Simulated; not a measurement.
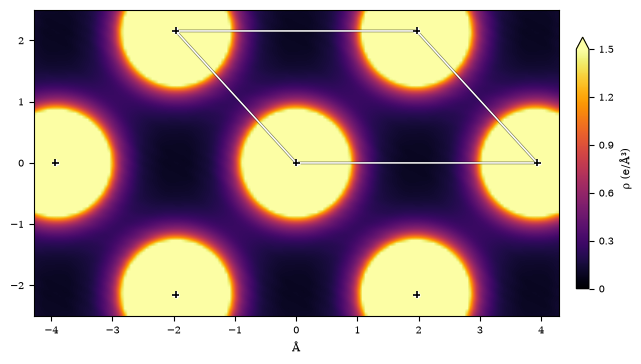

The valence electron density on a plane through atoms (crosses mark nuclei in the plane).

Computed with an electronic-structure code, DFT PBE, scalar-relativistic, plane waves, PAW.

Candidates:
A. Au, a = 3.94 Å, b = 5.57 Å, c = 2.92 Å, α = 61.51°, β = 132.38°, γ = 90.00°. Space group Immm; a cell that goes back to a database of computed crystals (as listed there, or changed since), not necessarily the ambient phase.
B. LiSi₃₂ (cell charge +1, with a compensating background) (cell with a defect), a = 9.22 Å, b = 9.22 Å, c = 9.99 Å, α = 116.09°, β = 116.09°, γ = 92.69°. 

Which candidate gave the map?

Candidate A: Au on the (010) plane of the calculation cell, which holds Au. Au–Au (2.92 Å): the density is about 0.26 e/Å³ at the midpoint.

Of two timed runs behind this, the shorter took 14 s of wall time and the longer 35 s, on 4 to 8 threads of Arm Neoverse V2 or Intel Xeon Platinum 8259CL (Skylake/Cascade Lake). Shared hosts; development build.
